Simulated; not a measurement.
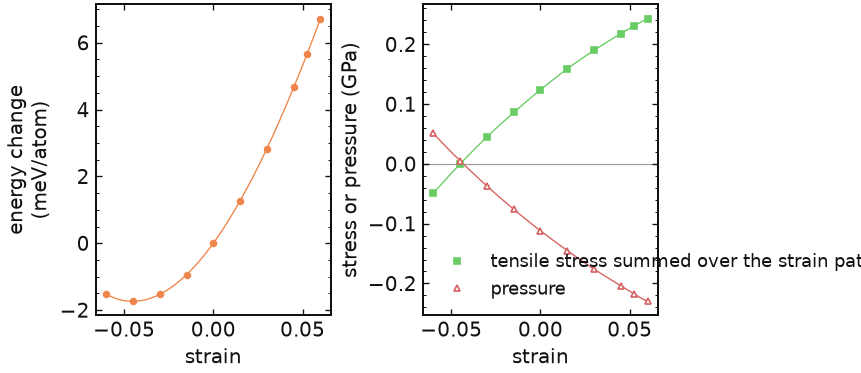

Figure. Energy change, tensile stress summed over the strain pattern and pressure against strain for Rb, space group I4/mmm (No. 139).

The energy falls towards negative values, so the start isn't a stationary minimum along this path. The energy change is −1.52 meV/atom at strain −0.0600 and 6.72 meV/atom at 0.0600; the lowest computed point is at strain −0.0450 (−1.74 meV/atom), and no other minimum shows. The tensile stress summed over the strain pattern rises from −0.049 GPa at strain −0.0600 to 0.243 GPa at 0.0600, and changes sign near −0.045. The pressure falls from 0.051 GPa at strain −0.0600 to −0.230 GPa at 0.0600, and changes sign near −0.043. The slope of stress against strain at the start, which at zero pressure is the clamped-ion constant C22, is 2.4 GPa.

Method: homogeneous strain of a crystal along one Voigt pattern with engineering shear, fractional coordinates fixed, by plane-wave density functional theory with PAW datasets, free energies less that of the undisturbed cell, pressure positive in compression; scalar-relativistic. Level: PBE, no spin polarisation.

```csv
setting,value
wave cutoff,420 eV
k mesh,12×12×12
occupations,Gaussian
smearing width,0.15 eV
k shift,"(0, 0, 0) (mesh steps)"
start,as given
strain pattern,"(0, 1, 0, 0, 0, 0) (xx yy zz yz xz xy with engineering shear)"
```

Structure:
```xyz
1
Lattice="-2.9545 2.9545 2.7308 2.9545 -2.9545 2.7308 2.9545 2.9545 -2.7308" Properties=species:S:1:pos:R:3 pbc="T T T"
Rb    0.0000    0.0000    0.0000
```

Limits of the calculation: reference crystal is not relaxed.

Time and hardware: 10 of the runs behind this (PBE single point) took 5 to 11 s of wall time each (median 8 s), on one thread (processor not recorded). Launch command: `dft run input.yaml --threads 1 --pin off --max-ram 1228MiB --backend cpu --events-out ev --progress --plain --runs-dir out`. The program was a development build.
